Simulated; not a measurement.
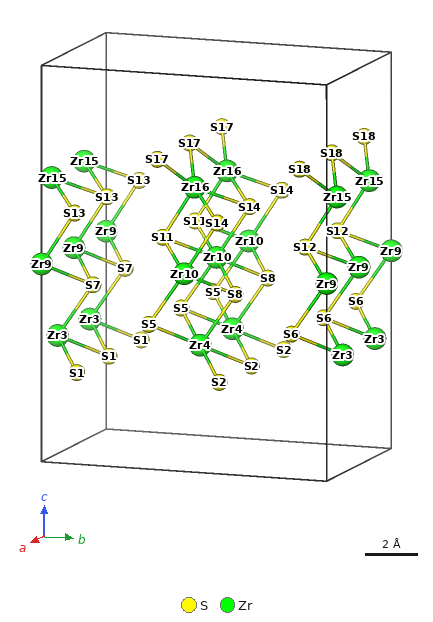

*The structure as given in the input (ball-and-stick view of the 2 × 1 repeat of the cell, with the vacuum cut short, seen slightly off an axis; atoms are numbered from 1 in the order of the input). An atom can appear more than once, as a periodic image.*

Near neighbours in the periodic cell (some may lie outside the picture): S has 2 Zr at 2.43 to 2.55 Å; Zr has 5 S at 2.43 to 2.61 Å; S has 3 Zr at 2.44 to 2.61 Å; Zr has 6 S at 2.50 to 2.59 Å.

**Run report: ZrS$_{2}$, single-point calculation**

The run: single-point calculation of ZrS$_{2}$ (slab, 18 atoms in the cell). Method and program: DFT, PBEsol, plane waves, PAW, Ueff = 8 eV on Zr d, no spin polarisation.

The structure derives from an entry of the Crystallography Open Database. Figures and captions count atoms from 1; the log counts them from 0 in places.

## Input file
```yaml
crystal:
  lattice:
    - [3.6273863208, 0.0, 0.0]
    - [0.0, 11.7615762961, 0.0]
    - [0.0, 0.0, 23.377089875]
  atoms:
    - { symbol: S, position: [0.0, 0.1235425032, 0.320826931] }
    - { symbol: S, position: [0.0, 0.6235425032, 0.320826931] }
    - { symbol: Zr, position: [0.5, 0.0, 0.3656201982] }
    - { symbol: Zr, position: [0.5, 0.5, 0.3656201982] }
    - { symbol: S, position: [0.0, 0.3764574968, 0.4104134655] }
    - { symbol: S, position: [0.0, 0.8764574968, 0.4104134655] }
    - { symbol: S, position: [0.5, 0.1235425032, 0.4552067327] }
    - { symbol: S, position: [0.5, 0.6235425032, 0.4552067327] }
    - { symbol: Zr, position: [5.6809e-06, 0.0006231444, 0.4998838685] }
    - { symbol: Zr, position: [1.94787e-05, 0.5006312682, 0.4998826036] }
    - { symbol: S, position: [0.5000046825, 0.3688160952, 0.5432457816] }
    - { symbol: S, position: [0.500000788, 0.8686024081, 0.5430800225] }
    - { symbol: S, position: [-1.5541e-06, 0.1163537046, 0.5895105981] }
    - { symbol: S, position: [3.08972e-05, 0.6168160515, 0.5893584445] }
    - { symbol: Zr, position: [0.4999987453, -0.0202196517, 0.6312496408] }
    - { symbol: Zr, position: [0.5000111797, 0.4804789107, 0.631276449] }
    - { symbol: S, position: [2.51714e-05, 0.4065063895, 0.6896842936] }
    - { symbol: S, position: [-1.9413e-06, 0.9053558568, 0.6895160825] }
basis:
  ecutwfc: 420
kpoints:
  mp_grid: { grid: [7, 3, 1] }
hamiltonian:
  xc: pbesol
  hubbard: { sites: [{ species: Zr, l: d, u_eff: 8.0 }], double_counting: amf }
scf:
  occupations: { method: gaussian, width: 0.05 }
output:
  forces: true
  eigenvalues: true
efield:
  axis: 3
  dipole_correction: true
  ramp_width: 0.04
```

Hardware: 4 threads of Arm Neoverse V1, 24 GiB of memory available, shared host.

Command:
```bash
dft run input.yaml --threads 4 --pin off --max-ram 10240MiB --backend cpu --events-out ev --progress --plain --runs-dir out
```

## What the program printed
```
S: projections on atomic orbitals take those of the free atom [Ne] 3s2 3p4, of charge +0.00 (hamiltonian.pseudopotentials.projection_atoms); the dataset's partial waves leave at most 1.6e-7 of an orbital's norm unspanned inside its sphere
Zr: projections on atomic orbitals take those of the free atom [Ar 3d10] 4s2 4p6 4d2 5s2, of charge +0.00 (hamiltonian.pseudopotentials.projection_atoms); the dataset's partial waves leave at most 4.4e-6 of an orbital's norm unspanned inside its sphere
Engine: dft, aarch64-unknown-linux-gnu
Pseudopotentials: kind: paw
Pseudopotential: S, paw, valence charge 6, recommended cutoff 420 eV (normal), S.paw
Pseudopotential: Zr, paw, valence charge 12, recommended cutoff 420 eV (normal), Zr.paw
Functional definition: PBEsol
  exchange = pbesol_x
  correlation = pbesol_c
Crystal: 18 atoms, lattice volume = 997.355 Å³
Basis set: ecut = 420 eV, 19405 PW (Γ), exchange–correlation on 50×160×320 points (8 copies of the dense FFT grid, shifted against one another)
Bands: 90, of which v1, the nominal top of the filled ones, is band 72 counted from 1 (71 counted from 0)
Symmetry: 1 space group operations
Space group: P1 (ITA 1), of the structure as read, at distance tolerance 1.0e-4 Å
k-points: 11 of 21 (time reversal used)
Non-local potential: S, projectors of the file, l = 0: 2, l = 1: 2, l = 2: 2
Non-local potential: Zr, projectors of the file, l = 0: 3, l = 1: 2, l = 2: 2, l = 3: 2
PAW form: soft (Blöchl's): semilocal exchange-correlation on the pseudo side does not see the compensation charge
PAW frozen core: S, regenerated for the run's functional, and the local potential with it (the file was generated under x = pbe(κ = 0.804, μ = 0.2195149727645171), c = pbe(β = 0.06672455060314922))
PAW frozen core: Zr, regenerated for the run's functional, and the local potential with it (the file was generated under x = pbe(κ = 0.804, μ = 0.2195149727645171), c = pbe(β = 0.06672455060314922))
PAW one-centre angular grid: S, 110 points (default); XC on 64 Gauss nodes
PAW one-centre angular grid: Zr, 590 points (default); XC on 64 Gauss nodes
Initial density: superposition of atomic densities (neutral atoms: chi_scale 0, normalization atom)
Initial wavefunctions: pseudopotential atomic-orbital guess
Functional: x = pbesol(κ = 0.804, μ = 0.12345679012345678), c = pbesol(β = 0.046)
SCF iter   1: F=—  HF=-35421.004848 eV  |F-HF|=—  |Δ(HF+E_count)|=         —  Δρ=3.34e-2  dr2=2.03e1  ethr=3.10e-3  p=0.000 e·Å  D=4.05e-8 V/Å  ΔV_dip=-0.00 eV  dr2_dipole=3.80e-2  V_vac-E_F(+/−)=7.19/7.19 eV  ⟨swp⟩=8.0  Hψ=4580  notcnv=0  defer=3
efield: sawtooth ramp at fractional position 0.9853 (placed from the atoms, in the widest stretch of the axis that holds none; the zero of the levels goes with the place), width 0.0400; the density the first Hamiltonian is built on has a dipole p = 0.000 e·Å; the dipole correction subtracts the counter field D = 4.05e-8 V/Å, which shifts the + side's vacuum level by -0.00 eV against the − side's; the planar-averaged density in the ramp window peaks in size at 7.7e-8 e/Å³
preconditioner: auto → Resta (q_TF=auto, 1.976 Å⁻¹)  ε∞=3.2  [insulator: Δε(μ)=1.823 eV  Ē_g=7.844 eV  σ=0.050 eV  W_gap=1.00  n_scr=122 (ndim 8)  ℏωp=11.5 eV  f_vac=0.515  D(μ)=0.00/eV (n_scr^D=0)  ε∞_Penn≈3.2  vacuum switching on, ρ_ref=4.5e-3 e/Å³]
SCF iter   2: F=—  HF=-35416.353080 eV  |F-HF|=—  |Δ(HF+E_count)|=    4.65e0  Δρ=1.41e-2  dr2=3.35e0  ethr=3.10e-3  p=-0.100 e·Å  D=-1.81e-2 V/Å  ΔV_dip=0.42 eV  dr2_dipole=1.45e-2  V_vac-E_F(+/−)=6.84/6.41 eV  ⟨swp⟩=3.0  Hψ=1994  notcnv=0  defer=136
SCF iter   3: F=—  HF=-35416.357192 eV  |F-HF|=—  |Δ(HF+E_count)|=   4.11e-3  Δρ=7.86e-3  dr2=9.30e-1  ethr=2.33e-3  p=-0.023 e·Å  D=-4.19e-3 V/Å  ΔV_dip=0.10 eV  dr2_dipole=1.77e-2  V_vac-E_F(+/−)=5.97/5.87 eV  ⟨swp⟩=3.0  Hψ=1338  notcnv=0  defer=136
SCF iter   4: F=—  HF=-35416.654631 eV  |F-HF|=—  |Δ(HF+E_count)|=   2.97e-1  Δρ=3.29e-3  dr2=2.26e-1  ethr=6.46e-4  p=-0.119 e·Å  D=-2.16e-2 V/Å  ΔV_dip=0.50 eV  dr2_dipole=1.84e-2  V_vac-E_F(+/−)=6.09/5.59 eV  ⟨swp⟩=2.5  Hψ=1666  notcnv=0  defer=136
SCF iter   5: F=—  HF=-35416.764783 eV  |F-HF|=—  |Δ(HF+E_count)|=   1.10e-1  Δρ=1.60e-3  dr2=1.26e-1  ethr=1.57e-4  p=-0.024 e·Å  D=-4.29e-3 V/Å  ΔV_dip=0.10 eV  dr2_dipole=2.88e-2  V_vac-E_F(+/−)=5.55/5.45 eV  ⟨swp⟩=3.9  Hψ=1522  notcnv=0  defer=136
SCF iter   6: F=—  HF=-35416.769765 eV  |F-HF|=—  |Δ(HF+E_count)|=   4.98e-3  Δρ=6.62e-4  dr2=1.47e-2  ethr=8.75e-5  p=-0.103 e·Å  D=-1.88e-2 V/Å  ΔV_dip=0.44 eV  dr2_dipole=4.56e-3  V_vac-E_F(+/−)=5.75/5.31 eV  ⟨swp⟩=2.5  Hψ=1524  notcnv=0  defer=144
SCF iter   7: F=—  HF=-35416.772091 eV  |F-HF|=—  |Δ(HF+E_count)|=   2.33e-3  Δρ=3.65e-4  dr2=6.51e-3  ethr=1.02e-5  p=-0.067 e·Å  D=-1.21e-2 V/Å  ΔV_dip=0.28 eV  dr2_dipole=1.94e-3  V_vac-E_F(+/−)=5.67/5.38 eV  ⟨swp⟩=2.1  Hψ=1344  notcnv=0  defer=144
SCF iter   8: F=—  HF=-35416.771580 eV  |F-HF|=—  |Δ(HF+E_count)|=   5.11e-4  Δρ=1.03e-4  dr2=1.97e-4  ethr=4.52e-6  p=-0.081 e·Å  D=-1.47e-2 V/Å  ΔV_dip=0.34 eV  dr2_dipole=6.35e-6  V_vac-E_F(+/−)=5.69/5.34 eV  ⟨swp⟩=2.0  Hψ=1302  notcnv=0  defer=144
SCF iter   9: F=—  HF=-35416.771679 eV  |F-HF|=—  |Δ(HF+E_count)|=   9.91e-5  Δρ=5.26e-5  dr2=5.20e-5  ethr=1.37e-7  p=-0.082 e·Å  D=-1.48e-2 V/Å  ΔV_dip=0.35 eV  dr2_dipole=4.29e-7  V_vac-E_F(+/−)=5.69/5.34 eV  ⟨swp⟩=2.4  Hψ=1382  notcnv=0  defer=144
SCF iter  10: F=—  HF=-35416.771218 eV  |F-HF|=—  |Δ(HF+E_count)|=   4.61e-4  Δρ=2.25e-5  dr2=9.59e-6  ethr=3.61e-8  p=-0.082 e·Å  D=-1.48e-2 V/Å  ΔV_dip=0.35 eV  dr2_dipole=7.06e-8  V_vac-E_F(+/−)=5.69/5.34 eV  ⟨swp⟩=2.6  Hψ=1681  notcnv=0  defer=144
SCF iter  11: F=—  HF=-35416.771226 eV  |F-HF|=—  |Δ(HF+E_count)|=   8.37e-6  Δρ=1.11e-5  dr2=2.82e-6  ethr=6.66e-9  p=-0.082 e·Å  D=-1.48e-2 V/Å  ΔV_dip=0.35 eV  dr2_dipole=1.27e-7  V_vac-E_F(+/−)=5.69/5.34 eV  ⟨swp⟩=2.0  Hψ=1572  notcnv=0  defer=144
SCF iter  12: F=—  HF=-35416.771226 eV  |F-HF|=—  |Δ(HF+E_count)|=   3.76e-7  Δρ=4.49e-6  dr2=5.57e-7  ethr=1.95e-9  p=-0.081 e·Å  D=-1.48e-2 V/Å  ΔV_dip=0.35 eV  dr2_dipole=3.61e-10  V_vac-E_F(+/−)=5.69/5.34 eV  ⟨swp⟩=2.0  Hψ=1359  notcnv=0  defer=144
SCF iter  13: F=-35416.771227 eV  HF=-35416.771227 eV  |F-HF|=1.03e-8  |Δ(HF+E_count)|=   6.52e-8  Δρ=1.70e-6  dr2=5.37e-8  ethr=6.94e-11  p=-0.082 e·Å  D=-1.48e-2 V/Å  ΔV_dip=0.35 eV  dr2_dipole=2.30e-9  V_vac-E_F(+/−)=5.69/5.35 eV  ⟨swp⟩=13.8  Hψ=5890  notcnv=0
SCF 1 converged in 13 iterations: F = -35416.771227 eV  dr2 = 5.37e-8
  greatest PAW one-centre occupation: 0.996 electrons in one spin orbital (limit 2), on the Zr atom at site 14 (counted from 0), in its partial waves of l = 0
```

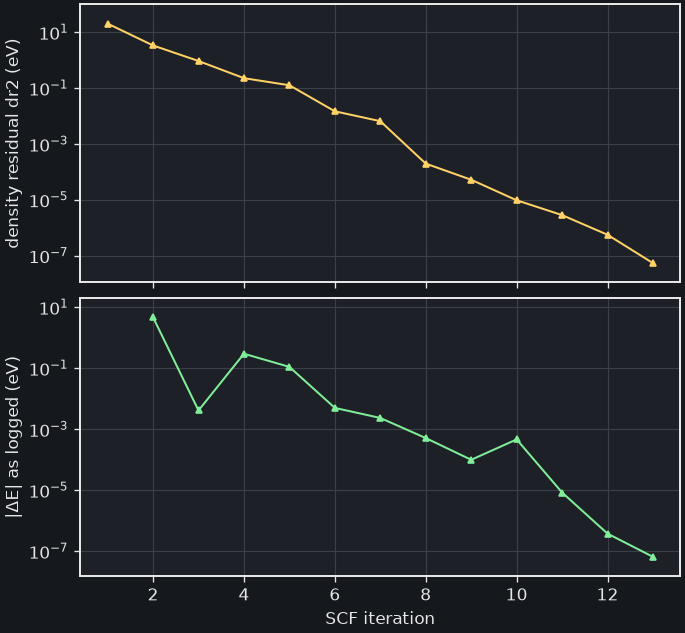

*Convergence of the self-consistent field: density residual dr2 and size of the energy change against the SCF iteration.*

The residual falls at every step.

```
SCF converged after 13 iterations
Free energy (F): -35416.771227 eV
Harris-Foulkes:  -35416.771227 eV  (|F-HF|=1.03e-8)
Internal energy: -35416.771227 eV  (E = F + TS)
E sigma→0 (E₀):  -35416.771227 eV
Fermi energy:    -0.028956 eV
Dipole field:    D = -0.014761 V/Å  (p = -0.081356 e·Å, saw-weighted, corrected)
Work function:   Φ+ = 5.6905 eV   Φ− = 5.3454 eV
Levels:          The Fermi level and band energies are counted from a zero that moves with the ramp; work functions are not
--- Per-component energies (eV) ---
  E_band       = -2091.651860
  E_kinetic    = 3275.721525
  E_local      = -69086.373828  (includes V_loc(G=0)·N_el)
  E_nonlocal   = 825.085368
  E_hartree    = 32817.566051
  E_xc         = -2114.974831
  E_vxc        = -2187.980859  (∫ρ·V_xc dr)
  E_hubbard    = -3.605550  (on-site DFT+U / exact-exchange correction)
  E_vhub       = -7.211107  (the Hubbard potential's part of the band-sum identity)
  E_paw        = -24408.195425  (= ΣΔE_a)
  E_vpaw       = -545.749248  (= ΣTr[D̂ρ^β])
  E_aug_tail   = 0.000153  (compensation charges beyond the density's cutoff)
  E_efield     = 0.000600  (sawtooth field / dipole correction)
  E_vefield    = -0.250924  (∫n·V_field dr)
  E_ewald      = 23276.266996
  E_core_change = 1.737714  (= ΣΔE_core)
  E_smearing   = -0.000000  (= −TS)
  E_closure    = -0.000000  (closes the sum)
  Σ components = -35416.771227   (vs F -35416.771227, Δ=0.00e0)
DFT+U double counting: amf (around mean field; hamiltonian.hubbard.double_counting)
--- Forces (eV/Å), atoms counted from 1 ---
  atom   1  S     -0.00000310    -1.38343310     0.47192873
  atom   2  S     -0.00000514    -1.38331979     0.47202450
  atom   3  Zr     0.00000466     1.97133784    -0.16761404
  atom   4  Zr     0.00000556     1.97170161    -0.16729983
  atom   5  S      0.00006351    -0.24019924    -0.18547501
  atom   6  S      0.00001433    -0.24006804    -0.18736577
  atom   7  S      0.00007274    -0.30997310    -0.39863601
  atom   8  S      0.00027652    -0.31091560    -0.40164169
  atom   9  Zr    -0.00014680    -0.10581744    -0.01705281
  atom  10  Zr    -0.00038182    -0.10646630    -0.01583457
  atom  11  S      0.00011048    -0.01346077    -0.10785193
  atom  12  S      0.00003075    -0.01249632    -0.10666980
  atom  13  S      0.00002216    -0.00255337     0.08432537
  atom  14  S     -0.00020823    -0.00295909     0.08451595
  atom  15  Zr     0.00000387     0.14715160     0.24699480
  atom  16  Zr     0.00033712     0.14652772     0.24713353
  atom  17  S     -0.00020918    -0.06295999     0.07425108
  atom  18  S      0.00001260    -0.06199570     0.07423515
  max |Σ_I F_I| component: 1.01e-4 eV/Å
--- Band table (eV; the first three rows and the last of 11) ---
  k-point 0: bands = ["-49.5345", "-49.5337", "-49.5120", "-49.5112", "-49.2014", "-49.2001", "-27.8067", "-27.8058", "-27.6600", "-27.6591", "-27.6423", "-27.6412", "-27.5336", "-27.5328", "-27.5207", "-27.5200", "-27.4560", "-27.4548", "-27.4077", "-27.4071", "-27.2696", "-27.2683", "-27.1265", "-27.1251", "-13.4485", "-13.1812", "-12.8371", "-12.7502", "-12.6489", "-12.6481", "-12.5033", "-12.3086", "-11.5506", "-11.5232", "-11.4200", "-11.3529", "-4.9320", "-4.8781", "-4.6280", "-4.4832", "-4.2275", "-4.1264", "-4.0938", "-4.0920", "-4.0649", "-3.8327", "-3.8232", "-3.7801", "-3.7639", "-3.6556", "-3.6446", "-3.5871", "-3.3678", "-3.1239", "-2.9235", "-2.7705", "-2.3554", "-2.2422", "-1.9799", "-1.8689", "-1.8685", "-1.7466", "-1.5210", "-1.5154", "-1.3875", "-1.2906", "-1.2571", "-1.2519", "-1.2268", "-0.9004", "-0.8789", "-0.8591", "0.8007", "0.8920", "1.1139", "1.2714", "1.6444", "1.6562", "1.6778", "1.6919", "2.0138", "2.0485", "2.3805", "2.4440", "2.5258", "2.5295", "2.7997", "2.8926", "3.0079", "3.0418"]
  k-point 1: bands = ["-49.5345", "-49.5338", "-49.5120", "-49.5112", "-49.2015", "-49.2002", "-27.8067", "-27.8058", "-27.6600", "-27.6591", "-27.6422", "-27.6413", "-27.5336", "-27.5328", "-27.5206", "-27.5200", "-27.4559", "-27.4548", "-27.4077", "-27.4071", "-27.2696", "-27.2683", "-27.1265", "-27.1251", "-13.3982", "-13.2714", "-12.8239", "-12.7850", "-12.6016", "-12.5540", "-12.5170", "-12.3747", "-11.5441", "-11.5302", "-11.4029", "-11.3696", "-4.8303", "-4.8133", "-4.6795", "-4.5278", "-4.2961", "-4.2708", "-4.0938", "-4.0925", "-3.9438", "-3.9348", "-3.8191", "-3.7928", "-3.7122", "-3.6843", "-3.6311", "-3.6024", "-3.3123", "-3.1882", "-2.8216", "-2.5775", "-2.5090", "-2.3030", "-1.8873", "-1.8395", "-1.8268", "-1.7788", "-1.5119", "-1.5107", "-1.3184", "-1.2865", "-1.2776", "-1.2578", "-1.2529", "-1.0197", "-0.8957", "-0.8852", "0.8290", "0.8737", "1.1571", "1.2354", "1.6544", "1.6593", "1.6814", "1.6886", "2.0227", "2.0428", "2.3774", "2.4141", "2.5262", "2.5284", "2.8306", "2.8662", "3.0135", "3.0304"]
  k-point 2: bands = ["-49.5325", "-49.5318", "-49.5103", "-49.5095", "-49.1995", "-49.1982", "-27.8005", "-27.7996", "-27.6559", "-27.6550", "-27.6363", "-27.6352", "-27.5781", "-27.5774", "-27.5123", "-27.5116", "-27.4555", "-27.4544", "-27.4427", "-27.4420", "-27.2645", "-27.2631", "-27.1673", "-27.1659", "-13.3028", "-13.0376", "-12.7760", "-12.6857", "-12.6799", "-12.5835", "-12.4262", "-12.3377", "-11.6083", "-11.5874", "-11.4600", "-11.4079", "-4.7624", "-4.7508", "-4.5793", "-4.5208", "-4.3421", "-4.2094", "-4.1684", "-4.1058", "-4.0299", "-3.7941", "-3.7926", "-3.7595", "-3.5880", "-3.5718", "-3.5130", "-3.4149", "-3.2208", "-3.0842", "-2.7552", "-2.6610", "-2.6124", "-2.4468", "-2.3089", "-2.2203", "-2.0521", "-2.0438", "-1.8939", "-1.7916", "-1.5998", "-1.5587", "-1.4436", "-1.4336", "-1.2207", "-1.1340", "-1.1133", "-0.8616", "1.3164", "1.4276", "1.4707", "1.5012", "1.5560", "1.6427", "1.8715", "1.9731", "1.9868", "2.1289", "2.3684", "2.3915", "2.4416", "2.5588", "2.6218", "2.7642", "2.9295", "3.0444"]
  k-point 10: bands = ["-49.5233", "-49.5226", "-49.5038", "-49.5030", "-49.1909", "-49.1896", "-27.7997", "-27.7988", "-27.7127", "-27.7119", "-27.6667", "-27.6660", "-27.6079", "-27.6070", "-27.5653", "-27.5646", "-27.4963", "-27.4957", "-27.4442", "-27.4430", "-27.3294", "-27.3281", "-27.2389", "-27.2376", "-12.8991", "-12.8328", "-12.7268", "-12.7088", "-12.4215", "-12.3639", "-12.3049", "-12.2852", "-11.5179", "-11.5028", "-11.3079", "-11.2780", "-4.9086", "-4.8951", "-4.8511", "-4.7674", "-4.4354", "-4.3137", "-4.2998", "-4.1091", "-3.9879", "-3.9858", "-3.6012", "-3.5609", "-3.4768", "-3.4621", "-3.3160", "-3.3073", "-3.1384", "-3.0277", "-3.0143", "-2.9428", "-2.9093", "-2.7936", "-2.7504", "-2.6761", "-2.4294", "-2.4273", "-2.2368", "-2.1239", "-1.9737", "-1.9492", "-1.8775", "-1.7902", "-1.5195", "-1.4384", "-1.1987", "-1.0562", "1.0115", "1.0729", "1.2019", "1.2613", "1.8308", "1.8568", "2.0655", "2.1307", "2.3464", "2.3547", "2.3780", "2.4671", "2.8843", "2.9316", "3.1188", "3.1498", "3.4407", "3.4720"]
Occupation matrices written to [file]
```

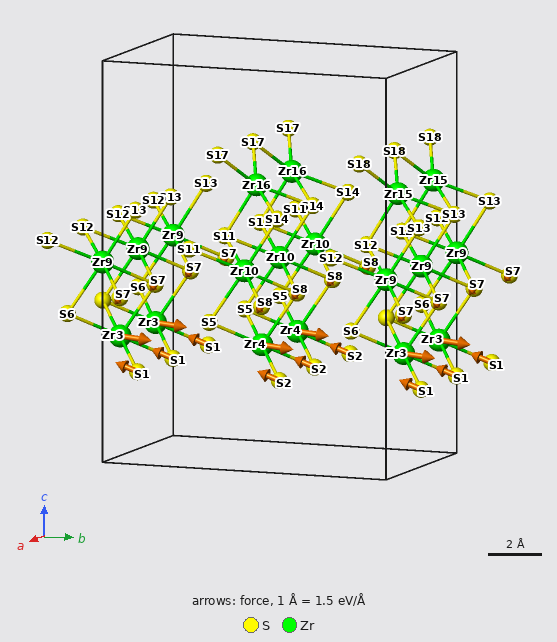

*Forces on the atoms as orange arrows (ball-and-stick view of the 2 × 1 repeat of the cell, with the vacuum cut short, seen slightly off an axis; bonded neighbours outside the cell are drawn too; atoms are numbered from 1 in the order of the input); the smallest are left out.*

The largest act on Zr3, Zr4 (1.98 eV/Å); S1, S2 (1.46 eV/Å). The geometry is not a stationary point of this energy.

## Summary

```json
{"quantity": "outcome", "value": "converged"}
{"quantity": "electrons treated", "value": "144"}
{"quantity": "free energy", "value": "−35416.7712 eV"}
{"quantity": "Fermi energy", "value": "−0.029 eV"}
{"quantity": "gap on the k-point mesh", "value": "1.66 eV"}
{"quantity": "largest force (length of the vector)", "value": "1.979 eV/Å"}
{"quantity": "wall time", "value": "60 s (CPU time 3.9 min)"}
{"quantity": "peak memory", "value": "2.6 GiB"}
```

Settings chosen away from the usual ones: hamiltonian.hubbard set to {"sites": [{"species": "Zr", "l": "d", "u_eff": 8.0}], "double_counting": "amf"}.
